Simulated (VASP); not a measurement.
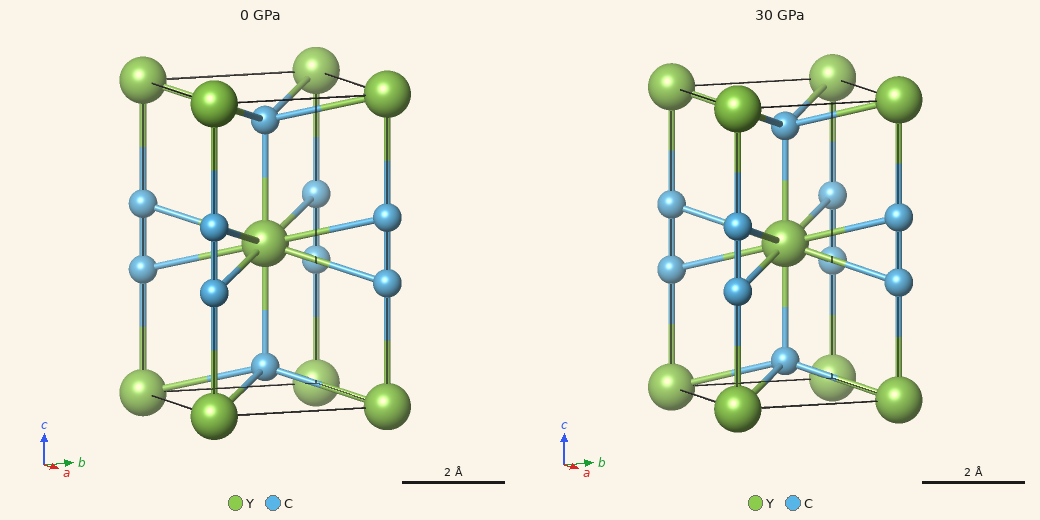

YC2, space group I4/mmm (No. 139), relaxed (cell and atoms) under a series of hydrostatic pressures; the conventional cell is drawn at the lowest and the highest, to one scale (sticks follow a distance rule). The start was a structure as deposited in the Crystallography Open Database.

Alike in all runs: VASP 6.6.1; functional PBE; VASP's PAW PBE potentials, release 64 (Y_sv, C); cutoff 600 eV; k mesh 10 × 10 × 10 on the run's cell of 3 atoms; occupations fermi-dirac, width 0.05 eV; no spin polarisation; no spin-orbit coupling.

| pressure (GPa) | volume (Å³/atom) | a (Å) | c (Å) |
| --- | --- | --- | --- |
| 0.0 | 13.941 | 3.675 | 6.193 |
| 2.0 | 13.692 | 3.648 | 6.172 |
| 5.0 | 13.356 | 3.612 | 6.142 |
| 10.0 | ? | ? | ? |
| 20.0 | 12.147 | 3.480 | 6.017 |
| 30.0 | 11.580 | 3.417 | 5.949 |

Fit a third-order Birch-Murnaghan equation to the rows given and use it to fill in the volume that is left out.

The fit gives V0 = 13.94 Å³/atom, B0 = 107 GPa and B0′ = 4.4, which puts the volume at 10.0 GPa at 12.88 Å³/atom. The run gave volume 12.884 Å³/atom; a 3.561 Å; c 6.095 Å.

Which axis yields most up to 30 GPa?

The a axis: a −7.0 %, c −3.9 %, against −16.9 % in volume.

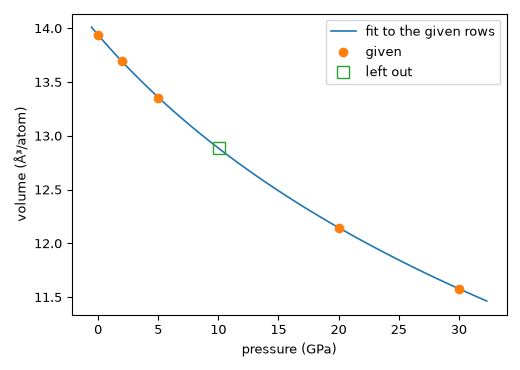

Volume against pressure, with the fit. The structure was kept in its own symmetry, so a change to another phase within this range wouldn't be seen.

Timing: 6 timed runs behind this (PBE cell relaxation; inputs of 3 atoms) took 2.8 to 12 min of wall time each (median 5.7 min), on one MPI rank of AMD EPYC 7R13 (Zen 3). Launch command: `mpirun -np 1 vasp_std > vasp.out`. The hosts were shared with other jobs.
